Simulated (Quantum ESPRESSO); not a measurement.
## Energy of GaN along an even scaling of the cell

System: GaN (F-43m, 2 atoms in the cell).
Method: Kohn-Sham DFT of a periodic cell, PBE, SSSP 1.3 efficiency PBE, no spin polarisation (Quantum ESPRESSO 7.5).

The 7 runs differ only in the geometry, by an even scaling of the cell at fixed fractional positions. The structure derives from a Materials Project entry.

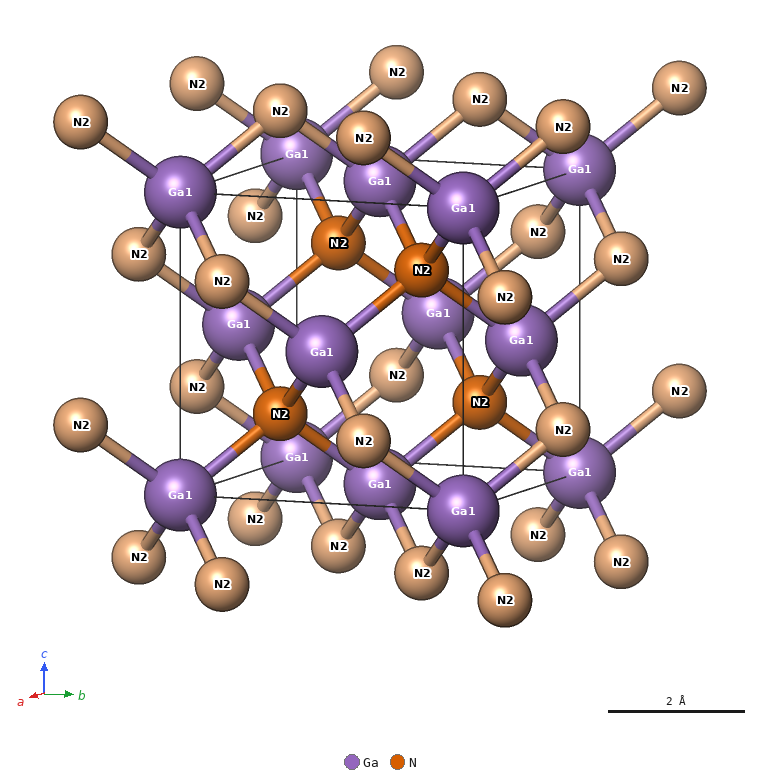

Figure 1. The structure of run 4 (ball-and-stick view of the cell 4 times as large as that of the calculation, set on its symmetry axes, seen slightly off an axis; neighbours outside the cell are drawn fainter; atoms are numbered from 1 in the order of the input).

**The input of run 4**
```
&CONTROL
  calculation = 'scf'
  prefix = 'pwscf'
  outdir = './tmp'
  pseudo_dir = './pseudo'
  tprnfor = .true.
  tstress = .true.
  disk_io = 'low'
/
&SYSTEM
  ibrav = 0
  nat = 2
  ntyp = 2
  ecutwfc = 70
  ecutrho = 560
  nbnd = 15
  occupations = 'smearing'
  smearing = 'fd'
  degauss = 0.00367493
/
&ELECTRONS
  conv_thr = 4d-10
  electron_maxstep = 120
  mixing_beta = 0.5
/
ATOMIC_SPECIES
Ga    69.7230 Ga.pbe-dn-kjpaw_psl.1.0.0.UPF
N     14.0070 N.pbe-n-radius_5.UPF
CELL_PARAMETERS angstrom
   0.0000000000    2.2535006075    2.2535006075
   2.2535006075    0.0000000000    2.2535006075
   2.2535006075    2.2535006075    0.0000000000
ATOMIC_POSITIONS crystal
Ga     0.0000000000    0.0000000000    0.0000000000
N      0.2500000000    0.2500000000    0.2500000000
K_POINTS automatic
10 10 10 0 0 0
```

**File pp_density.in of run 4**
```
&INPUTPP
  prefix = 'pwscf'
  outdir = './tmp'
  filplot = 'density.dat'
  plot_num = 0
/
&PLOT
  nfile = 1
  filepp(1) = 'density.dat'
  iflag = 3
  output_format = 6
  fileout = 'density.cube'
/
```

**File pp_potential.in of run 4**
```
&INPUTPP
  prefix = 'pwscf'
  outdir = './tmp'
  filplot = 'potential.dat'
  plot_num = 11
/
&PLOT
  nfile = 1
  filepp(1) = 'potential.dat'
  iflag = 3
  output_format = 6
  fileout = 'potential.cube'
/
```

Command:
```bash
OMP_NUM_THREADS=1 pw.x -in pw.in > pw.out
OMP_NUM_THREADS=1 pp.x -in pp_density.in > pp_density.out
OMP_NUM_THREADS=1 pp.x -in pp_potential.in > pp_potential.out
```

Lattice vectors (Å) and fractional positions of run 4:
```
   0.000000    2.253501    2.253501
   2.253501    0.000000    2.253501
   2.253501    2.253501    0.000000
Ga  0.000000  0.000000  0.000000
N   0.250000  0.250000  0.250000
```

Run 3 has the same physical settings and fractional positions; its lattice vectors (Å) are:
```
   0.000000    2.238376    2.238376
   2.238376    0.000000    2.238376
   2.238376    2.238376    0.000000
```

**Results, with one run withheld**

```csv
run,volume per atom (Å³),"free energy per atom, from the lowest run given (meV)",pressure (GPa),gap on the mesh (eV)
1,10.757,54.41,18.19,2.15
2,10.986,31.16,13.15,2.01
3,11.215,?,?,?
4,11.444,4.62,4.54,1.75
5,11.673,0.00,0.88,1.62
6,11.902,0.39,−2.42,1.49
7,12.131,5.23,−5.38,1.37
```

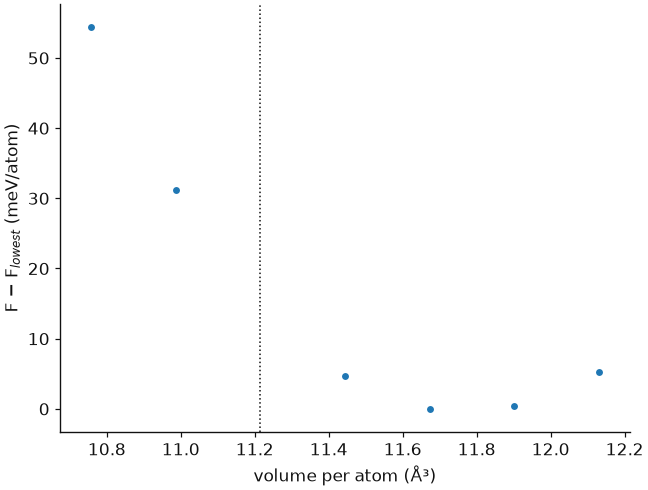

Figure 2. Free energy per atom of the runs given; the dotted line marks run 3.

What should run 3 give?

A cubic polynomial in V^(−2/3) (the Birch–Murnaghan form), fitted to the 6 runs given, misses them by at most 0.01 meV per atom. With x = V^(−2/3) − 0.19668 Å⁻², it reads F = 3.9889 + 2595.4 x + 3.8411e+05 x² + 4.8913e+05 x³ (meV per atom). At run 3 it gives 14.80 meV per atom, and the run itself gives 14.82. The slope of the fit gives a pressure −dF/dV of 9.20 GPa there, and the run prints 8.61 GPa. The two needn't agree exactly: the fit is approximate, and the printed stress carries an error of its own. The fit has its minimum at 11.769 Å³ per atom, where V d²F/dV² gives 171 GPa: the bulk modulus at this level, since symmetry fixes the shape and the positions. The gap on the mesh goes, without turning, from 2.15 eV in run 1 to 1.37 eV in run 7; run 3 has 1.88 eV. These are gaps of this functional on this mesh, which can miss the band edges; they aren't the measured gap.

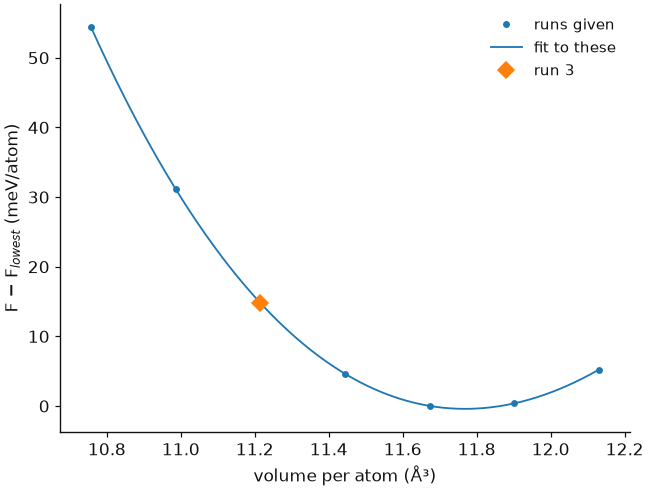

Figure 3. The fit and the withheld run.

**Some lines of the output (run 3)**
```
[...]
     total energy              =    -298.18217326 Ry
     total energy              =    -298.18217755 Ry
     total energy              =    -298.18217744 Ry
     total energy              =    -298.18217751 Ry
     total energy              =    -298.18217706 Ry
     total energy              =    -298.18217715 Ry
     total energy              =    -298.18217710 Ry
     total energy              =    -298.18217707 Ry
     total energy              =    -298.18217704 Ry
     the Fermi energy is    10.9274 ev
!    total energy              =    -298.18217707 Ry
     The total energy is F=E-TS. E is the sum of the following terms:
     Computing stress (Cartesian axis) and pressure
          total   stress  (Ry/bohr**3)                   (kbar)     P=       86.13
```

Timing: 7 timed runs behind this (PBE single point; inputs of 2 atoms) took 33 to 67 s of wall time each (median 58 s), on one thread of Arm Neoverse V2. The hosts were shared with other jobs.
